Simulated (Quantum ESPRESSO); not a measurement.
# A series of single points on Sc

System: Sc (I4/mmm, 1 atom in the cell).
Method: Kohn-Sham DFT of a periodic cell, PBE, SSSP 1.3 efficiency PBE, no spin polarisation (Quantum ESPRESSO 7.5).

The 7 runs differ only in the geometry, by an even scaling of the cell at fixed fractional positions. The structure derives from a Materials Project entry.

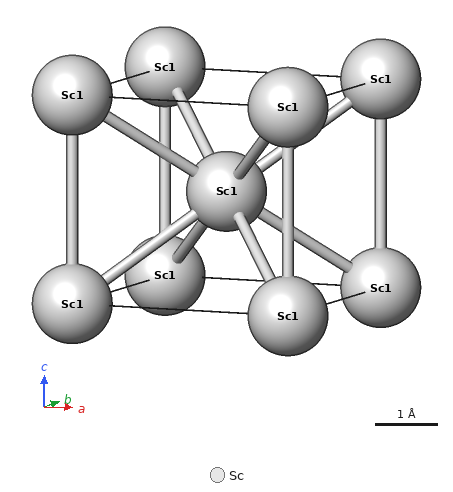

Figure 1. The structure of run 4 (ball-and-stick view of the cell 2 times as large as that of the calculation, set on its symmetry axes, seen slightly off an axis; atoms are numbered from 1 in the order of the input).

**Input of run 4**
```
&CONTROL
  calculation = 'scf'
  prefix = 'pwscf'
  outdir = './tmp'
  pseudo_dir = './pseudo'
  tprnfor = .true.
  tstress = .true.
  disk_io = 'nowf'
/
&SYSTEM
  ibrav = 0
  nat = 1
  ntyp = 1
  ecutwfc = 60
  nbnd = 11
  occupations = 'smearing'
  smearing = 'fd'
  degauss = 0.00367493
/
&ELECTRONS
  conv_thr = 2d-10
  electron_maxstep = 120
  mixing_beta = 0.5
/
ATOMIC_SPECIES
Sc    44.9559 Sc_ONCV_PBE-1.0.oncvpsp.upf
CELL_PARAMETERS angstrom
  -1.9172054859    1.9172054859    1.7176030000
   1.9172054859   -1.9172054859    1.7176030000
   1.9172054859    1.9172054859   -1.7176030000
ATOMIC_POSITIONS crystal
Sc     0.0000000000    0.0000000000    0.0000000000
K_POINTS automatic
10 10 10 0 0 0
```

Command:
```bash
OMP_NUM_THREADS=1 pw.x -in pw.in > pw.out
```

Run 2 differs from it as follows:
```diff
-  -1.9172054859    1.9172054859    1.7176030000
-   1.9172054859   -1.9172054859    1.7176030000
-   1.9172054859    1.9172054859   -1.7176030000
+  -1.8912941273    1.8912941273    1.6943893030
+   1.8912941273   -1.8912941273    1.6943893030
+   1.8912941273    1.8912941273   -1.6943893030
```

**Results, with one run withheld**

| run | volume per atom (Å³) | free energy per atom, from the lowest run given (meV) | pressure (GPa) |
| --- | --- | --- | --- |
| 1 | 23.738 | 9.08 | 2.63 |
| 2 | 24.243 | ? | ? |
| 3 | 24.748 | 0.00 | 0.31 |
| 4 | 25.253 | 0.68 | −0.73 |
| 5 | 25.758 | 4.49 | −1.68 |
| 6 | 26.264 | 11.17 | −2.55 |
| 7 | 26.769 | 20.50 | −3.36 |

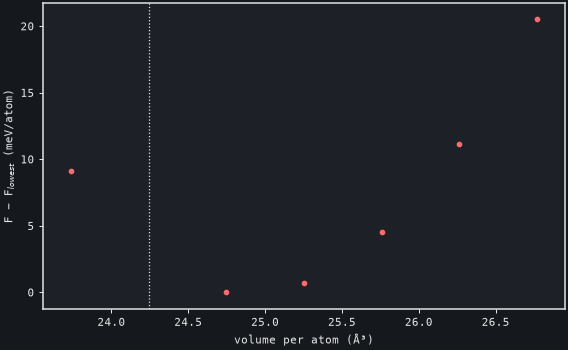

Figure 2. Free energy per atom of the runs given; the dotted line marks run 2.

What should run 2 give?

A cubic polynomial in V^(−2/3) (the Birch–Murnaghan form), fitted to the 6 runs given, misses them by at most 0.01 meV per atom. With x = V^(−2/3) − 0.11576 Å⁻², it reads F = 1.4165 − 2033.3 x + 6.6874e+05 x² − 2.6475e+06 x³ (meV per atom). At run 2 it gives 2.70 meV per atom, and the run itself gives 2.71. The slope of the fit gives a pressure −dF/dV of 1.42 GPa there, and the run prints 1.42 GPa. The fit has its minimum at 24.893 Å³ per atom, where V d²F/dV² gives 51.7 GPa. Cell shape and fractional positions are held, so this is the stiffness under even scaling; the relaxed bulk modulus wasn't computed.

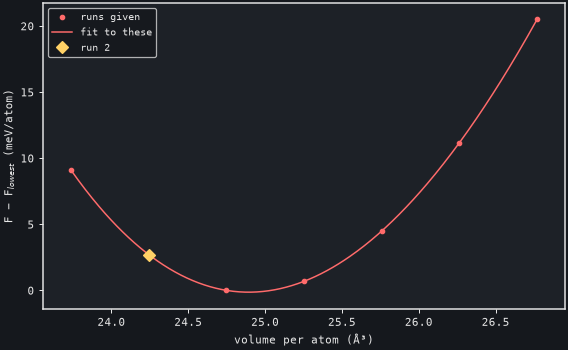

Figure 3. The fit and the withheld run.

**Some lines of the output (run 2)**
```
[...]
     unit-cell volume          =     163.6017 (a.u.)^3
     number of k points=   102  Fermi-Dirac smearing, width (Ry)=  0.0037
     total energy              =     -91.85520245 Ry
     total energy              =     -91.85733186 Ry
     total energy              =     -91.85736785 Ry
     total energy              =     -91.85737117 Ry
     total energy              =     -91.85737131 Ry
     total energy              =     -91.85737133 Ry
     total energy              =     -91.85737134 Ry
     the Fermi energy is     9.7522 ev
!    total energy              =     -91.85737134 Ry
     The total energy is F=E-TS. E is the sum of the following terms:
     Computing stress (Cartesian axis) and pressure
          total   stress  (Ry/bohr**3)                   (kbar)     P=       14.21
```

Time and hardware: 7 timed runs behind this (PBE single point) took 13 to 16 s of wall time each (median 14 s), on one thread of Intel Xeon Platinum 8375C (Ice Lake). The hosts were shared with other jobs, which can slow a run.
